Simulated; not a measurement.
SrGa2H2 (space group P-3m1, No. 164). Coordinates: a calculation's input that goes back to an entry of the Crystallography Open Database (an earlier step may have relaxed or displaced it).

Space group P-3m1 (No. 164). a = 4.393 Å, b = 4.393 Å, c = 4.699 Å, α = 90.00°, β = 90.00°, γ = 120.00°
```json
{"atom": "Sr", "site": "1a", "symmetry": "-3m.", "x": "0.0000", "y": "0.0000", "z": "0.0000"}
{"atom": "Ga", "site": "2d", "symmetry": "3m.", "x": "0.3333", "y": "0.6667", "z": "0.4656"}
{"atom": "H", "site": "2d", "symmetry": "3m.", "x": "0.3333", "y": "0.6667", "z": "0.1067"}
```

Bonds are taken as Ga–Ga below 2.9 Å and Ga–H below 1.9 Å; Sr is left out of the net, as the electropositive filling of the structure; no other contact counts. The graph is simplified in the usual way: terminal and isolated atoms are pruned, two-connected atoms become edges.

Derive the underlying net.

The result is a uninodal 3-connected, two-periodic (layers) net: Ga is a 3-connected node. H drops out. It is the hcb net, known from graphene. The layers lie parallel to (001).

```json
{"node": "Ga", "links": "3", "point symbol": "6³", "coordination sequence": "3 6 9 12 15 18 21 24 27 30"}
```

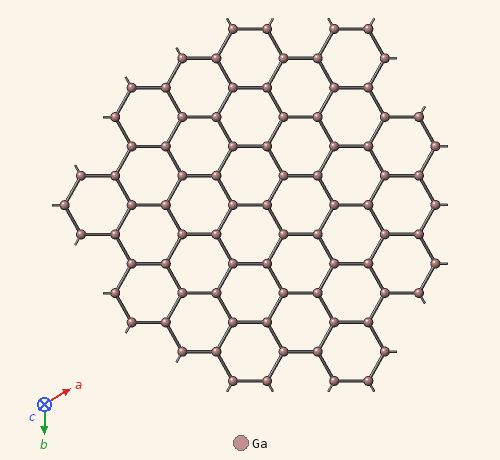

Nodes are coloured by element. One layer is drawn. Short stubs are edges that leave the cut-out.

Time and hardware: the LDA single point behind this (5 atoms in its input) took 16 s of wall time on one thread (processor not recorded). The command was `dft run input.yaml --threads 1 --pin off --max-ram 1228MiB --backend cpu --events-out ev --progress --plain --runs-dir out`. The program was a development build.
